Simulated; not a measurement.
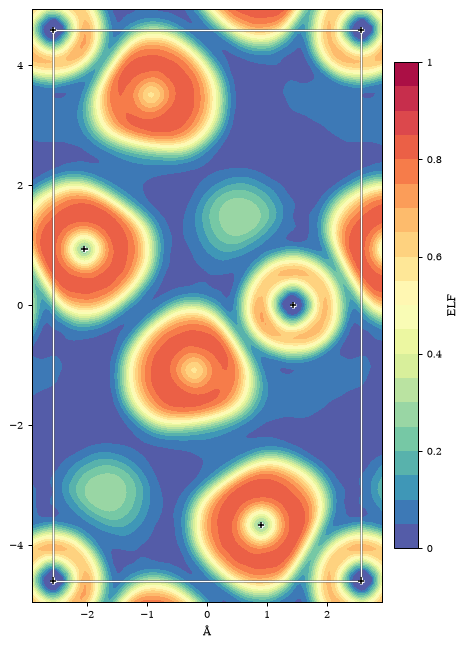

The electron localisation function on a plane through atoms (crosses mark nuclei in the plane).

Method: DFT PBE, scalar-relativistic, plane waves, PAW.

Candidates:
A. AlRu, a = 6.82 Å, b = 6.82 Å, c = 8.53 Å, α = 90.00°, β = 90.03°, γ = 120.00°. Space group R3; a generated structure, not necessarily the stable one; computed without spin polarisation.
B. TiO₂, a = 5.14 Å, b = 9.19 Å, c = 5.45 Å, α = 90.00°, β = 90.00°, γ = 90.00°. Space group Pbca; computed pressure about 5 GPa in this cell; computed without spin polarisation.
C. In₄Ga₈N₁₁, a = 5.79 Å, b = 7.85 Å, c = 7.95 Å, α = 86.86°, β = 68.92°, γ = 69.16°. Space group P1; a generated structure, not necessarily the stable one; computed without spin polarisation.

Which candidate gave the map?

Answer. Candidate B: TiO₂ on the (001) plane of the conventional cell, which holds Ti and O. Ti–O (1.92 Å): the ELF peaks at about 0.85 in the valence shell of O, 0.6 Å from its nucleus, and is about 0.25 at the midpoint (no shared electron pair shows on this line).

Wall-clock times: PBE single point (2 runs, 8 to 23 atoms), 91 s to 4.4 min each on 2 to 4 threads; PBE relaxation (24 atoms), 6.1 min on 4 threads. They ran on Intel Xeon at 2.5 GHz (Skylake/Cascade Lake). This isn't a like-for-like benchmark. The hosts were shared with other jobs. The program was a development build.
